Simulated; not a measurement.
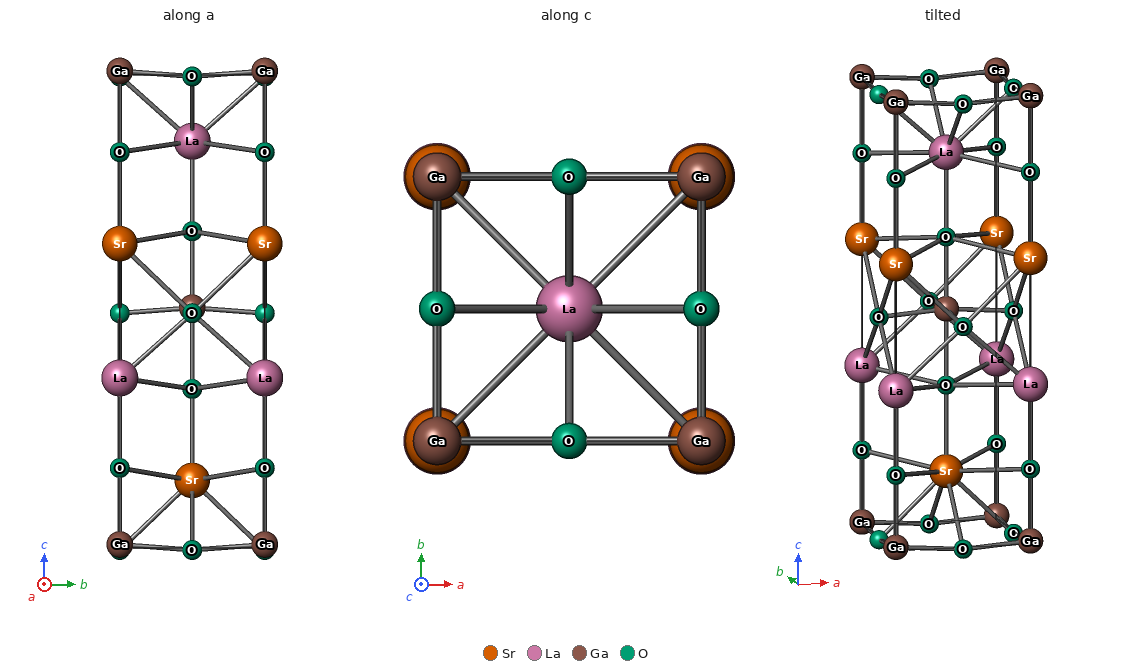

Crystal structure, ball-and-stick style, seen along the a axis, along the c axis and slightly off an axis. The wireframe shows the conventional unit cell.

Cell constants: a = 3.849 Å, b = 3.849 Å, c = 12.573 Å, α = 90.00°, β = 90.00°, γ = 90.00°.

**Which compound is drawn?**

SrLaGaO4. The cell holds 2 Sr, 2 La, 2 Ga, 8 O, counting shared atoms by their share.

**Lattice type?**

Body-centred tetragonal.

**What are the neighbours of Sr?**

Nine O at about 2.4 to 2.7 Å.

**What kind of network do the bonds form?**

The bonds build a three-dimensional framework.

Origin of the cell: a structure listed in the Materials Project. Earlier steps of the study may have refined or changed the cell and positions. It went into a calculation with the program.

The HSE06 single point behind this (7 atoms in its input) needed 3.9 min on one NVIDIA H100 GPU, with 2 threads of AMD EPYC 7R13 (Zen 3). The host was shared, and the program was a development build.
